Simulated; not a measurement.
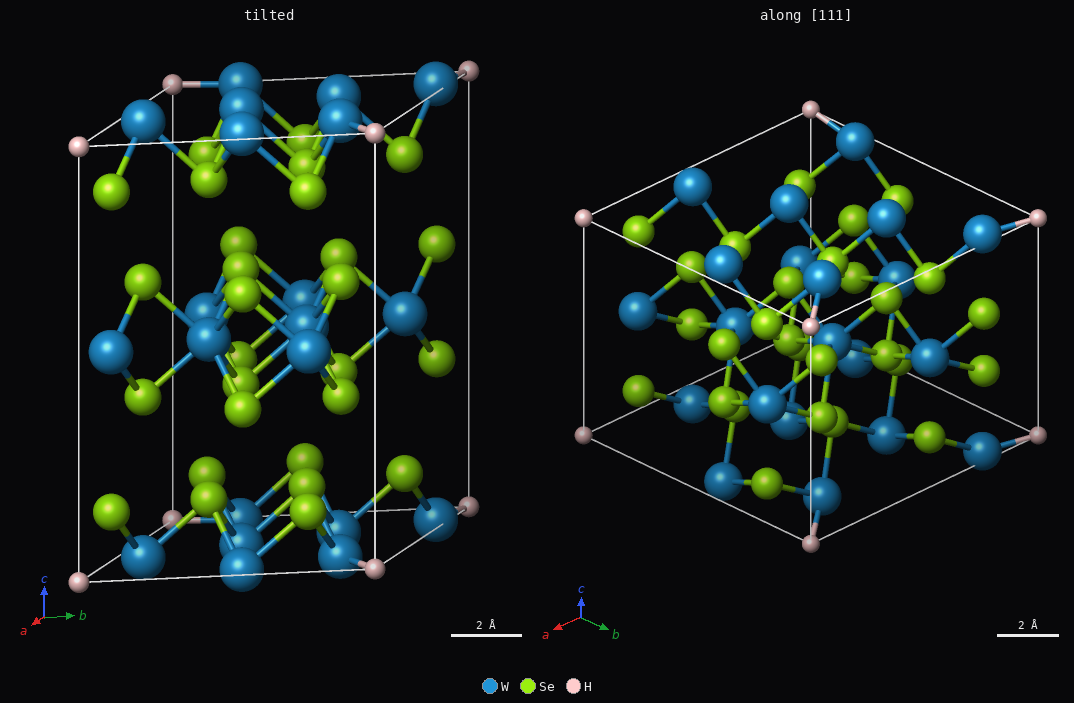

Crystal structure, ball-and-stick style, seen slightly off an axis and along [111]. The simulation cell is outlined; an atom on or near a face, edge or corner is repeated at each equivalent position. Cell: a = 8.676 Å, b = 8.676 Å, c = 12.793 Å, α = 90.00°, β = 90.00°, γ = 120.00°.

Summary of the structure:

- This is HW14Se28.
- Within 0.01 Å the space group is P-6 (No. 174), primitive hexagonal.
- In the cell are 1 H, 14 W, 28 Se, which makes 1 formula unit.
- The neighbours of Se are three W in a trigonal pyramidal arrangement at about 2.5 Å. The neighbours of H are three W in a trigonal planar arrangement at about 1.9 Å. Some metal-metal contacts may not be counted.
- The contacts within bonding distance build WSe2 and HW7Se14 layers parallel to (001).

The starting point was a structure listed in the Materials Project, repeated into a supercell with a point defect put in. The atoms were relaxed in a fixed cell with DFT PBE+D3(BJ), scalar-relativistic, plane waves, PAW.

Time and hardware: the PBE+D3(BJ) relaxation behind this (43 atoms in its input) needed 5.8 min of wall time on 4 threads of Intel Xeon 6975P-C (Granite Rapids), with a peak memory of 6 GiB. The host was shared, so the time is rough. The program was a development build.
